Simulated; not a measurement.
# Fermi surface of YCu (Pm-3m)

```yaml
crystal:
  lattice:
    - [3.45812, 0.00000, 0.00000]
    - [0.00000, 3.45812, 0.00000]
    - [0.00000, 0.00000, 3.45812]
  atoms:
    - { symbol: Y, position: [0.00000, 0.00000, 0.00000] }
    - { symbol: Cu, position: [0.50000, 0.50000, 0.50000] }
```

Method: DFT PBE, scalar-relativistic, plane waves, PAW; levels and slopes on a dense k mesh at the converged density. No spin polarisation. Mesh 34×34×34, interpolated with the band slopes. The geometry was not relaxed. The cell comes from a database of computed structures, not from a measurement.

Part 1: The sheets

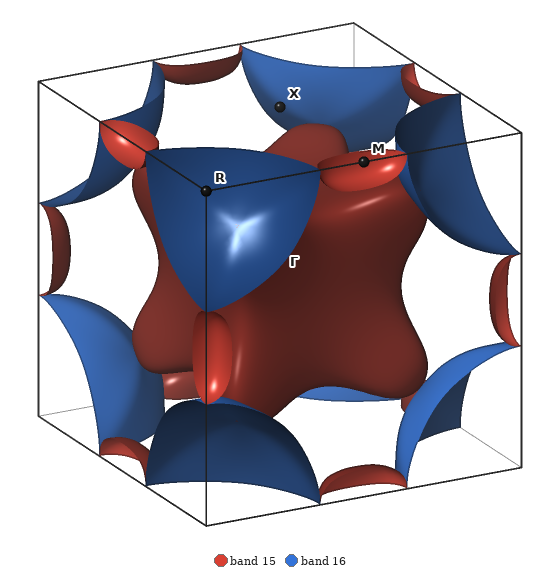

Computed Fermi surface of this crystal. Each colour is one band. The brighter face of a sheet looks towards empty states.

> What does each sheet look like, and where are the electron and hole pockets?

Two bands cross the Fermi level; this is a three-dimensional metal.

Band 15: one hole pocket centred at Γ (18 % of the zone) and three hole pockets centred at M (each 0.49 % of the zone).
Band 16: one electron pocket centred at R (19 % of the zone).
A pocket cut by a face of the zone is counted once with the part on the opposite face.

Part 2: Speeds

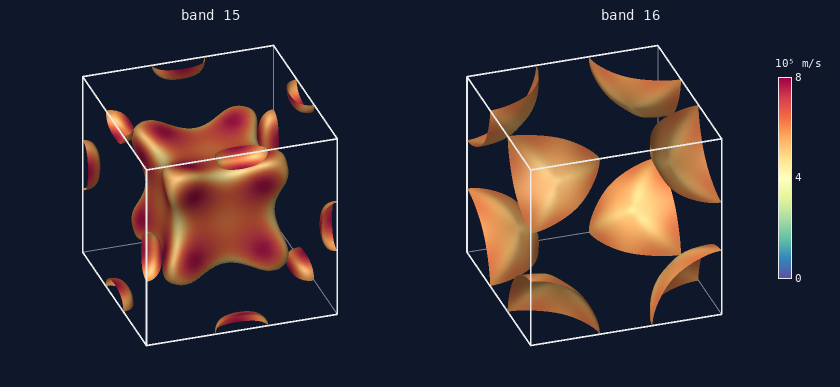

Fermi surface of this crystal, coloured by the Fermi speed.

> Give the range and mean of the Fermi speed for each band.

Band 15: 5.0 to 7.7 × 10⁵ m/s over most of the sheet, 6.3 × 10⁵ m/s on average over states. Band 16: 5.2 to 6.1 × 10⁵ m/s over most of the sheet, 5.6 × 10⁵ m/s on average over states.

> Which of these bands adds most to the density of states at the Fermi level?

Band 15, with 0.64 of 1.1 states/eV per cell.

Part 3: Cuts and bands

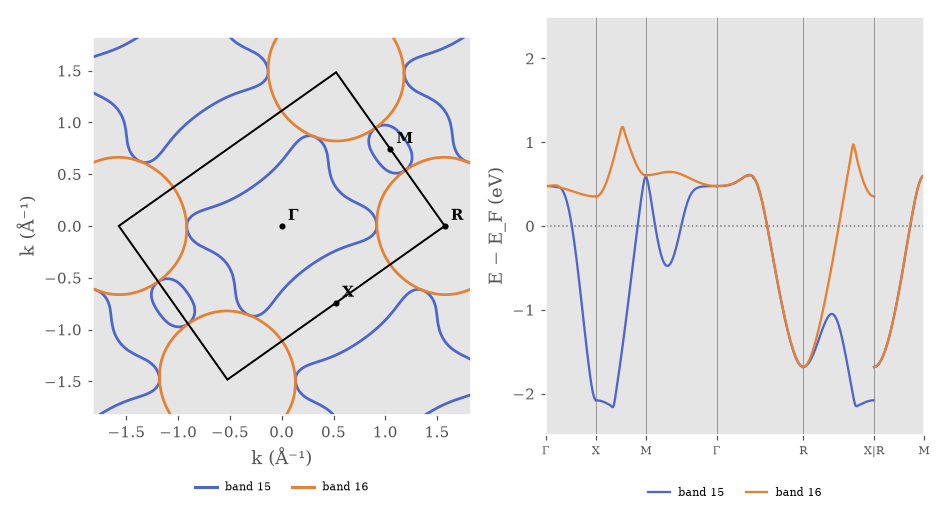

This crystal: cut through the Fermi surface in the plane through Γ, R and M, and the bands that cross the Fermi level.

> Give each band's level at the labelled points, in eV from the Fermi level.

| band | Γ | R | M | X |
| --- | --- | --- | --- | --- |
| band 15 | +0.48 | −1.68 | +0.60 | −2.08 |
| band 16 | +0.48 | −1.68 | +0.60 | +0.35 |

Negative values are filled states.

Spin-orbit coupling is left out; with Y it can split, shift or remove sheets. Necks and pockets thinner than about two mesh steps aren't resolved, so separate pockets may in truth be joined.

Time for the whole run: 42 s on 1 thread of Arm Neoverse V1, on a shared host, peak memory 0.69 GiB.
